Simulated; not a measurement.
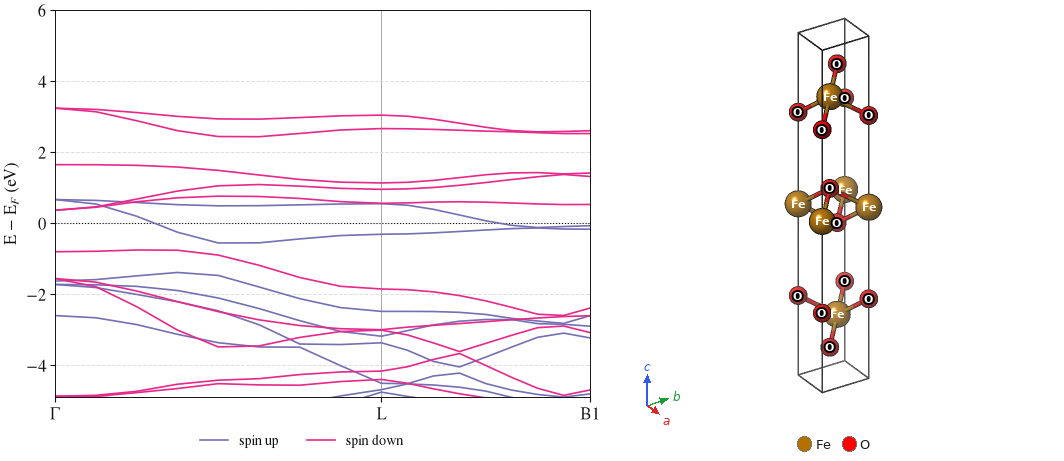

Band structure, beside the structure. Energies are counted from the Fermi level.

System: FeO$_{2}$, space group R-3m, 3 atoms in the primitive cell.

Space group R-3m:H (No. 166). a = 2.992 Å, b = 2.992 Å, c = 14.763 Å, α = 90.00°, β = 90.00°, γ = 120.00°
```json
{"atom": "Fe", "site": "3b", "symmetry": "-3m", "x": "0.6667", "y": "0.3333", "z": "0.8333"}
{"atom": "O", "site": "6c", "symmetry": "3m", "x": "0.3333", "y": "0.6667", "z": "0.8988"}
```

Method: r2SCAN, all-electron LAPW, collinear spin, ferromagnetic start, no spin-orbit coupling, 10×10×10 k mesh, Fermi-Dirac smearing of 0.05 eV.

What kind of electronic state is this?

A half-metal: spin-up bands cross the Fermi level, while the spin-down bands leave a gap of 1.12 eV along the path around it. The cell's moment is 4.0 μB, a whole number as a half-metal requires.

On which lines of the path do bands cross the Fermi level?

Bands cross the Fermi level on every line of the path.

Which levels at L lie nearest to the Fermi level?

At L the nearest levels lie 0.30 eV below and 0.56 eV above the Fermi level.

The run ends ferromagnetic, with 4.00 μB a cell. A cell with one magnetic atom can't hold antiferromagnetic order, which such compounds often take. Semilocal functionals often make such compounds metallic where correlation or magnetic order opens a gap, which also shifts bond lengths. The cell is at −11 GPa in this functional. The cell comes from a database of computed structures, and whether it is the stable form of this composition wasn't checked. Bands are joined in order of energy, so crossings between the computed points show as kinks or gaps. In reduced coordinates of the cell that was run, L is (0.5, 0, 0) and B1 is (0.5, 0.187, −0.187).

The r2SCAN band structure behind this (3 atoms in its input) took 38 s of wall time on 4 threads of Arm Neoverse V1, with a peak memory of 0.96 GiB. The command was `dft run input.yaml --threads 4 --pin off --max-ram 12288MiB --backend cpu --events-out ev --progress --plain --runs-dir out`. The host was shared, so the time is rough. The program was a development build.
